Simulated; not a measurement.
**Run report: Mo, geometry relaxation (part 2 of 2)**

Mo (slab, 5 atoms in the cell); DFT PBE, scalar-relativistic, plane waves, PAW, no spin polarisation; cutoff 420 eV, 9×9×1 k-mesh, Gaussian smearing of 0.1 eV. The structure derives from an entry of the Crystallography Open Database. The input holds or restrains some coordinates.

Geometry of the input (Å; fractional positions):
```
3.1604  0.0000  0.0000
0.0000  3.1604  0.0000
0.0000  0.0000  23.3209
Mo 0.5000  0.5000  0.3645
Mo 0.0000  0.0000  0.4322
Mo 0.5000  0.5000  0.5000
Mo 0.0000  0.0000  0.5678
Mo 0.5000  0.5000  0.6355
```

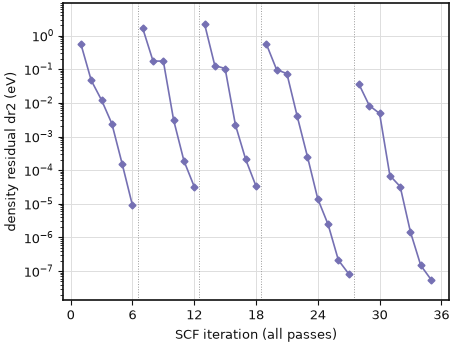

Figure 1. Convergence of the self-consistent field: density residual dr2 against the SCF iteration. The dotted lines part the SCF passes of the relaxation: geometry steps, rejected trials and re-solves on a re-selected basis. The 5 passes take 6 to 9 iterations each, 35 in all.

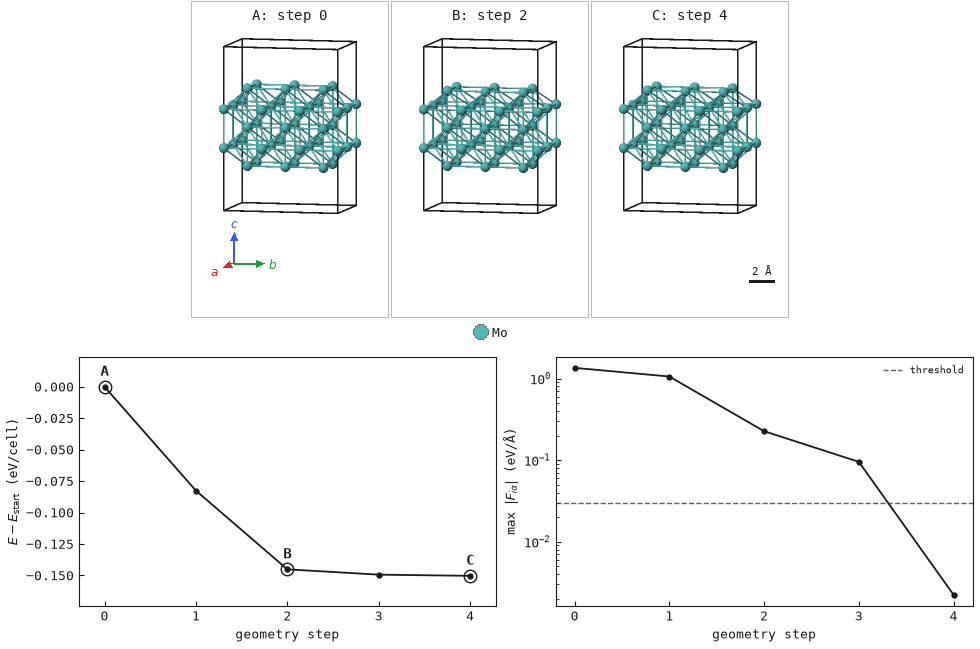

Figure 2. Frames of the restrained relaxation (ball-and-stick view of the 2 × 3 repeat of the cell, with the vacuum cut short, seen slightly off an axis) above the curves, on which the letters mark them (the first geometry is step 0 here and step 1 in the log).

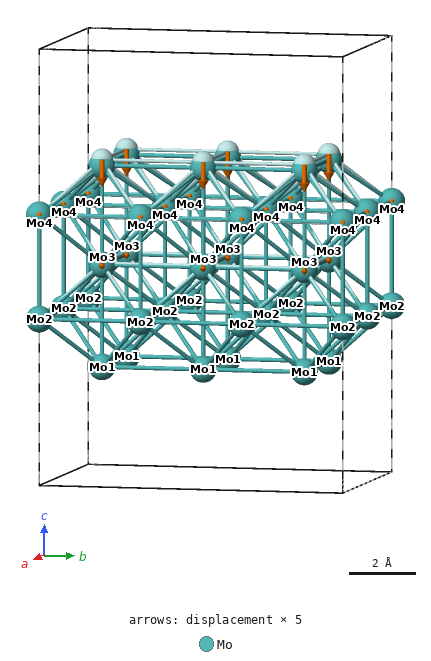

Figure 3. Start (faint) and end (solid) with the displacements as orange arrows, magnified 5 times (ball-and-stick view of the 2 × 3 repeat of the cell, with the vacuum cut short, seen slightly off an axis). Over 4 geometry steps the energy falls by 0.150 eV per cell of the calculation. Largest force component left free by the constraints: 1.4 eV/Å at the start, 0.0022 eV/Å at the end. The atom that moves furthest is Mo5 (0.17 Å). The cell stays as it was. Among the contacts that change: Mo3–Mo5 3.160 → 3.033 Å, Mo4–Mo5 2.737 → 2.631 Å, Mo1–Mo3 3.160 → 3.120 Å, Mo3–Mo4 2.737 → 2.775 Å. (Atoms are counted from 1 in the order of the input.)

```
WARN: The output density's exchange-correlation potential varies sharply where the density is thin. Do not read a vacuum level from v_tot or v_xc, or from such a field of the output density. On a cell that repeats whose density bears no net charge and no dipole along the vacuum's axis use v_es (v_loc + v_h of the components); under efield.dipole_correction with no amplitude use v_es + v_field, which holds any external_charges[].barrier, or the levels of the report's work_function block, which leave it out; under a non-zero efield.amplitude the vacuum is tilted and has no level; on a cell that repeats and bears such a dipole with no correction it is tilted too, and efield.dipole_correction with no amplitude gives each side of its ramp a level where efield: is served; in a cell that repeats whose density bears a net charge (total_charge, or a fill off its count) it is curved and has none; of a slab under crystal.periodic whose density bears no net charge use v_es, which has a level on each side, short of where the two are joined; of another it falls or rises all the way out and has none; of a slab beside external_charges read slab_vacuum_level instead, which it has where they leave it neutral. The grid or the basis barely resolves most such structure, and the values can differ between equally converged runs; as a rule a tighter scf.convergence.dr2_threshold does not remove it. Where the density itself ripples (under the LDA too) a higher basis.ecutwfc lessens it. The files hold the spikes' plane waves up to the density's cutoff. Files: v_tot_of_output_density and the like, and their columns of v_z.tsv (output.write_potential); v_xc_of_output_density and the like, and their columns of v_comp_z.tsv (output.write_potential_components). Measured: with its Gaussian average of σ = 0.25 Å subtracted twice, the exchange-correlation potential is over 0.1 eV at 541 of the grid points where the equally averaged density (valence and model cores) is under 1e-3 e/Å³, and 0.312 eV at the most among them, at an averaged density of 2.7e-8 e/Å³. The input density's (outcome.potential() and, of a run that writes arrays, v_tot and v_xc) is over 0.1 eV, so measured, at 7 points of its own thin density, 0.112 eV at the most. See output.write_potential in the manual, Limitations
SCF converged after 8 iterations
Free energy (F): -24775.869699 eV
Harris-Foulkes:  -24775.869699 eV  (|F-HF|=3.78e-8)
Internal energy: -24775.831786 eV  (E = F + TS)
E sigma→0 (E₀):  -24775.850743 eV
Entropy (-TS):   -0.037912 eV (-7.582 meV/atom)
Fermi energy:    4.515516 eV
Dipole field:    D = 0.005248 V/Å  (p = 0.006756 e·Å, saw-weighted, corrected)
Work function:   Φ+ = 3.9003 eV   Φ− = 4.0227 eV
Levels:          The Fermi level and band energies are counted from a zero that moves with the ramp; work functions are not
--- Per-component energies (eV) ---
  E_band       = -1416.588107
  E_kinetic    = 2197.023881
  E_local      = -81406.686810  (includes V_loc(G=0)·N_el)
  E_nonlocal   = 718.139504
  E_hartree    = 39466.428679
  E_xc         = -911.563867
  E_vxc        = -1137.008335  (∫ρ·V_xc dr)
  E_paw        = -16007.172250  (= ΣΔE_a)
  E_vpaw       = -720.959480  (= ΣTr[D̂ρ^β])
  E_aug_tail   = 0.000214  (compensation charges beyond the density's cutoff)
  E_efield     = 0.000018  (sawtooth field / dipole correction)
  E_vefield    = 0.013642  (∫n·V_field dr)
  E_ewald      = 31167.998844
  E_smearing   = -0.037912  (= −TS)
  E_closure    = 0.000000  (closes the sum)
  Σ components = -24775.869699   (vs F -24775.869699, Δ=0.00e0)
--- Forces (eV/Å), atoms counted from 1 ---
  atom   1  Mo     0.00000000     0.00000000     1.02435988
  atom   2  Mo     0.00000000     0.00000000    -1.02166317
  atom   3  Mo     0.00000000     0.00000000    -0.00149748
  atom   4  Mo    -0.00000000     0.00000000    -0.00223778
  atom   5  Mo     0.00000000     0.00000000     0.00110059
  max |Σ_I F_I| component: 6.20e-5 eV/Å
--- Band table (eV; the first three rows and the last of 15) ---
  k-point 0: bands = ["-56.7017", "-56.4936", "-56.4127", "-56.2452", "-56.0925", "-30.9405", "-30.8790", "-30.8790", "-30.7410", "-30.6247", "-30.6247", "-30.6125", "-30.3539", "-30.3539", "-30.2537", "-30.0356", "-30.0356", "-30.0345", "-29.8549", "-29.8549", "-1.9904", "-0.5353", "-0.4142", "-0.2390", "0.4670", "0.9959", "1.0656", "2.2558", "3.2729", "3.2729", "3.3892", "3.7084", "3.7084", "4.1968", "4.3585", "4.4225", "4.4225", "4.4486", "4.4640", "5.7338", "5.7909", "5.8221"]
  k-point 1: bands = ["-56.6901", "-56.4841", "-56.4110", "-56.2503", "-56.0994", "-30.9841", "-30.9474", "-30.8528", "-30.7283", "-30.6897", "-30.6052", "-30.5286", "-30.4486", "-30.3525", "-30.1512", "-30.1117", "-30.0510", "-29.9991", "-29.8769", "-29.8685", "-1.7455", "-0.3553", "-0.2677", "-0.0655", "0.5638", "1.0284", "1.1746", "2.2870", "2.9106", "3.0202", "3.1262", "3.7011", "3.8531", "3.9290", "3.9658", "4.4890", "4.6536", "4.9252", "5.1618", "5.1646", "5.5379", "6.0430"]
  k-point 2: bands = ["-56.6587", "-56.4588", "-56.4069", "-56.2645", "-56.1185", "-31.0979", "-31.0572", "-30.7796", "-30.7790", "-30.7289", "-30.5504", "-30.5254", "-30.4622", "-30.3510", "-30.1563", "-30.0950", "-30.0706", "-30.0132", "-29.9385", "-29.8844", "-1.0992", "-0.0890", "0.0070", "0.5080", "0.6567", "0.8537", "1.8299", "2.2930", "2.4565", "2.9436", "3.0960", "3.3165", "3.6262", "3.6652", "3.8280", "4.9866", "5.0002", "5.1998", "5.2484", "5.3983", "5.6562", "5.7011"]
  k-point 14: bands = ["-56.5627", "-56.3998", "-56.3634", "-56.2824", "-56.1498", "-31.2685", "-31.2517", "-30.9956", "-30.9588", "-30.7071", "-30.6681", "-30.5618", "-30.4359", "-30.4127", "-30.3943", "-30.3218", "-30.1220", "-30.1150", "-29.9069", "-29.9002", "-0.0654", "0.0704", "1.1031", "1.3212", "1.3841", "1.6441", "1.7992", "1.8439", "2.4620", "2.5159", "2.5736", "3.6374", "3.6995", "5.7170", "5.8709", "5.8878", "6.0704", "6.1179", "6.3763", "6.5555", "6.7935", "6.8119"]
--- Relaxed structure (5 steps of the walk, 5 accepted, 0 SCFs on fresh bases) ---
  F+E_penalty+E_count = -24775.86969870 eV   max|allowed force component| = 2.238e-3 eV/Å
  atoms:
    - { symbol: Mo, position: [0.5, 0.5, 0.3644802] }
    - { symbol: Mo, position: [0.0, 0.0, 0.4322401] }
    - { symbol: Mo, position: [0.5, 0.5, 0.49824573311284065] }
    - { symbol: Mo, position: [-1.1121301570198432e-33, 0.0, 0.5687788099718933] }
    - { symbol: Mo, position: [0.5, 0.5, 0.6283142490957215] }
```

## Trajectory as extended XYZ (Å, eV, eV/Å), 5 frames, from step=1 to step=5
```
5
Lattice="3.1604 0.0000 0.0000 0.0000 3.1604 0.0000 0.0000 0.0000 23.3209" Properties=species:S:1:pos:R:3:forces:R:3 step=1 energy=-24775.71941
Mo    1.5802    1.5802    8.5000    0.0000   0.0000   1.3515
Mo    0.0000    0.0000   10.0802    0.0000   0.0000  -1.1996
Mo    1.5802    1.5802   11.6604    0.0000   0.0000   0.0000
Mo    0.0000    0.0000   13.2407    0.0000   0.0000   1.1996
Mo    1.5802    1.5802   14.8209    0.0000   0.0000  -1.3515
5
Lattice="3.1604 0.0000 0.0000 0.0000 3.1604 0.0000 0.0000 0.0000 23.3209" Properties=species:S:1:pos:R:3:forces:R:3 step=2 energy=-24775.80198
Mo    1.5802    1.5802    8.5000    0.0000   0.0000   1.1687
Mo    0.0000    0.0000   10.0802    0.0000   0.0000  -0.5248
Mo    1.5802    1.5802   11.6850    0.0000   0.0000  -0.7867
Mo    0.0000    0.0000   13.3238    0.0000   0.0000  -0.9124
Mo    1.5802    1.5802   14.6262    0.0000   0.0000   1.0575
5
Lattice="3.1604 0.0000 0.0000 0.0000 3.1604 0.0000 0.0000 0.0000 23.3209" Properties=species:S:1:pos:R:3:forces:R:3 step=3 energy=-24775.86454
Mo    1.5802    1.5802    8.5000    0.0000   0.0000   0.9716
Mo    0.0000    0.0000   10.0802    0.0000   0.0000  -1.2438
Mo    1.5802    1.5802   11.6032    0.0000   0.0000  -0.0102
Mo    0.0000    0.0000   13.2265    0.0000   0.0000   0.2261
Mo    1.5802    1.5802   14.6168    0.0000   0.0000   0.0530
5
Lattice="3.1604 0.0000 0.0000 0.0000 3.1604 0.0000 0.0000 0.0000 23.3209" Properties=species:S:1:pos:R:3:forces:R:3 step=4 energy=-24775.86876
Mo    1.5802    1.5802    8.5000    0.0000   0.0000   1.0464
Mo    0.0000    0.0000   10.0802    0.0000   0.0000  -0.9625
Mo    1.5802    1.5802   11.6243    0.0000   0.0000   0.0313
Mo    0.0000    0.0000   13.2767    0.0000   0.0000  -0.0200
Mo    1.5802    1.5802   14.6713    0.0000   0.0000  -0.0953
5
Lattice="3.1604 0.0000 0.0000 0.0000 3.1604 0.0000 0.0000 0.0000 23.3209" Properties=species:S:1:pos:R:3:forces:R:3 step=5 energy=-24775.86970
Mo    1.5802    1.5802    8.5000    0.0000   0.0000   1.0244
Mo    0.0000    0.0000   10.0802    0.0000   0.0000  -1.0217
Mo    1.5802    1.5802   11.6195    0.0000   0.0000  -0.0015
Mo    0.0000    0.0000   13.2644    0.0000   0.0000  -0.0022
Mo    1.5802    1.5802   14.6528    0.0000   0.0000   0.0011
```

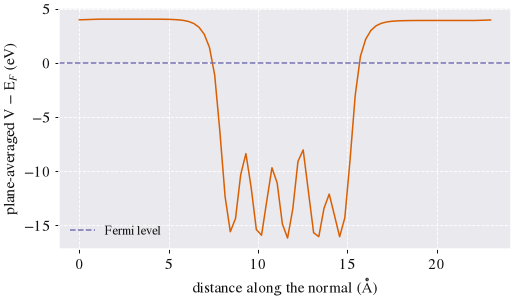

Figure 4. Plane average of the electrostatic potential energy of an electron across the cell, from the Fermi level. The vacuum level lies 3.90 eV above the Fermi level on the upper side and 4.02 eV on the lower.

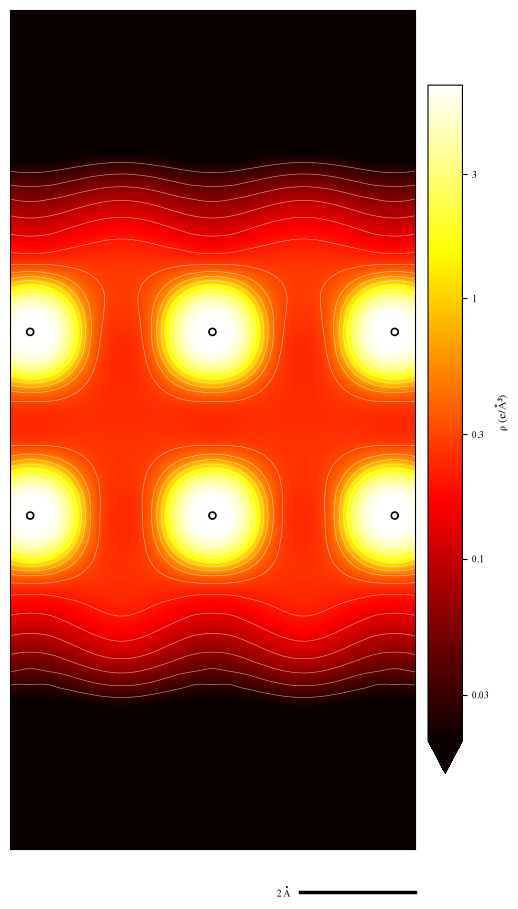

Figure 5. Valence electron density on the (010) plane of the calculation cell, a cut from vacuum to vacuum. Circles mark the nuclei in the plane (Mo). The density dies away to nearly zero in the vacuum. The plotted fields are those of the smooth pseudo-waves, so they aren't physical inside the PAW spheres.

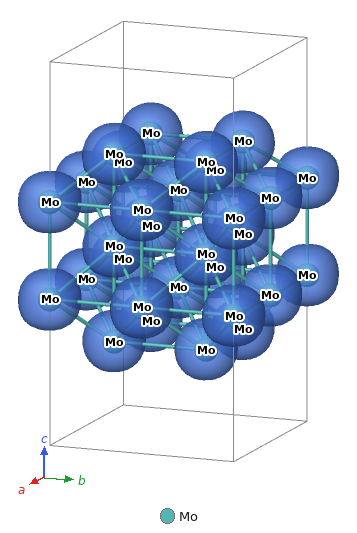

Figure 6. Isosurface of the valence charge density (pseudo) at 0.6 e/Å³ (blue), seen slightly off an axis. Sticks mark near contacts. At this value the density breaks into separate islands; it holds about 75 % of the electrons treated as valence (semicore included). It is pinched off along the Mo–Mo (2.63 Å), Mo–Mo (2.71 Å), Mo–Mo (2.77 Å) and Mo–Mo (3.03 Å) contacts. On the grid the lowest density along these lines, outside the cores, is 0.46 e/Å³ (Mo–Mo, 2.63 Å), 0.38 e/Å³ (Mo–Mo, 2.71 Å), 0.34 e/Å³ (Mo–Mo, 2.77 Å) and 0.28 e/Å³ (Mo–Mo, 3.03 Å).

## Summary

- outcome: converged under the restraints of the input
- electrons treated: 70
- free energy: −24775.8697 eV
- work function, top face: 3.90 eV
- work function, bottom face: 4.02 eV
- Fermi energy: 4.516 eV
- gap on the k-point mesh: none (metallic)
- final volume: 232.94 Å³
- work function (upper face): 3.90 eV
- largest force (length of the vector) at the end, held atoms and coordinates included: 1.024 eV/Å
- wall time: 94 s
- peak memory: 0.44 GiB

## Notes

Warnings of the run: the exchange-correlation potential is rough where the density is thin.

Hardware used: one thread of Arm Neoverse V2. The host was shared with other jobs. The program was a development build.
